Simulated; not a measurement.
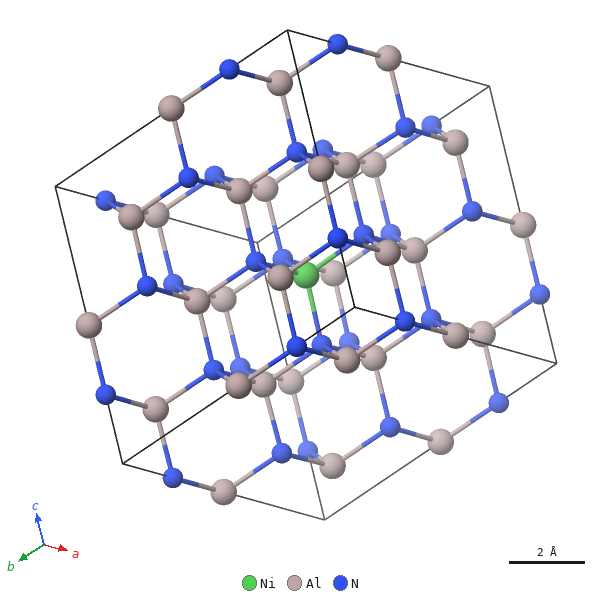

We look at a ball-and-stick model of the crystal from a general direction. Thin lines show the supercell, with boundary atoms drawn in all their periodic places. The host is AlN, in a cell of 32 sites, and the cell carries a charge of +1.

Question: Spot the defect.

Answer: Nickel on an aluminium site (a substitutional impurity). It is bonded to four N in a tetrahedral arrangement at about 1.9 Å.

Theory: DFT PBE, scalar-relativistic, plane waves, PAW. Numerical settings: a basis cut at 420 eV, k-point mesh 2×2×2, Gaussian smearing of 0.01 eV, collinear spins.

Question: Does the defect leave unpaired spin?

Answer: Yes, a net moment of 2.0 μB per cell in this solution.

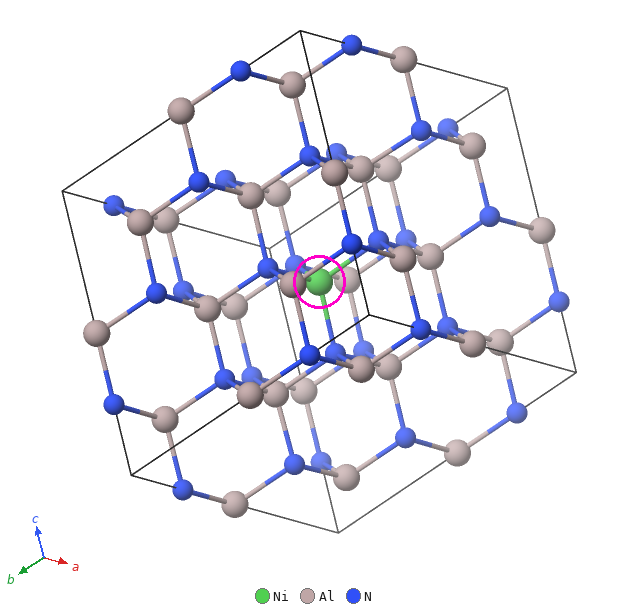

The same cell with a ring at the defect's site.

The atoms were relaxed in the host's cell with the program, DFT PBE, scalar-relativistic, plane waves, PAW.

Time and hardware: the PBE relaxation behind this (32 atoms in its input) needed 2.5 min of wall time on 4 threads of Arm Neoverse V1, with a peak memory of 1.1 GiB. The machine was shared with other jobs. The program was a development build.
